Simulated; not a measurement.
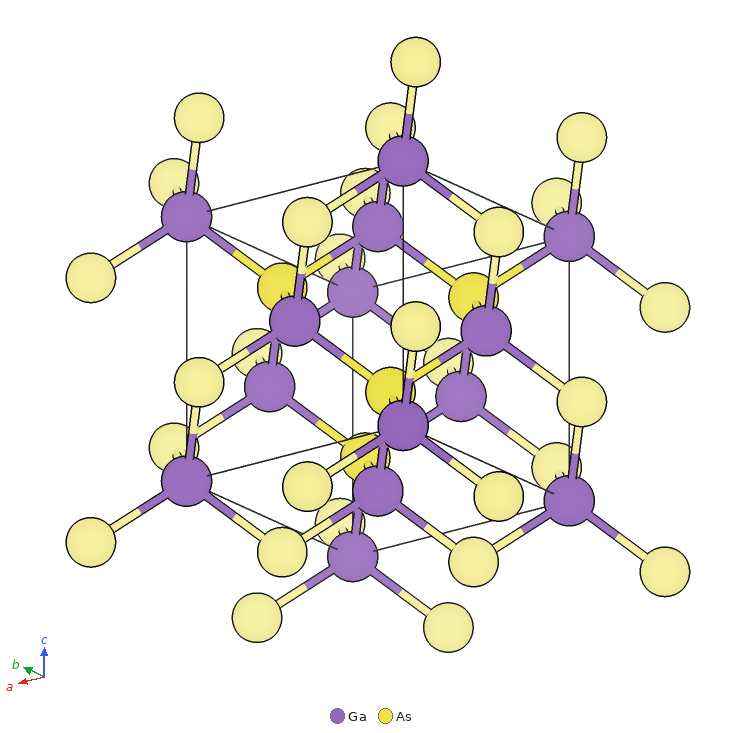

The crystal in a ball-and-stick representation, seen from a general direction. Lines trace the edges of the conventional unit cell. Atoms outside the box are added where they are bonded to one inside, in fainter colours. Cell: a = 5.638 Å, b = 5.745 Å, c = 5.853 Å, α = 90.00°, β = 90.00°, γ = 90.00°.

Describe the crystal.

- Its composition is GaAs.
- The symmetry is that of F222 (No. 22), on a face-centred orthorhombic lattice.
- Atoms per cell: 8 (4 Ga, 4 As).
- Each Ga has four As in a tetrahedral arrangement at about 2.5 Å. Each As atom has four Ga in a tetrahedral arrangement at about 2.5 Å around it.
- The bonds build a three-dimensional framework.

The starting point was a structure as deposited in the Crystallography Open Database. The cell was then strained or its atoms displaced on purpose. It went into a calculation with the program.

Run time: the PBE single point behind this (2 atoms in its input) took 7.4 s of wall time on one thread of Intel Xeon Platinum 8375C (Ice Lake), with a peak memory of 0.51 GiB. The host was shared, so the time is rough. The program was a development build.
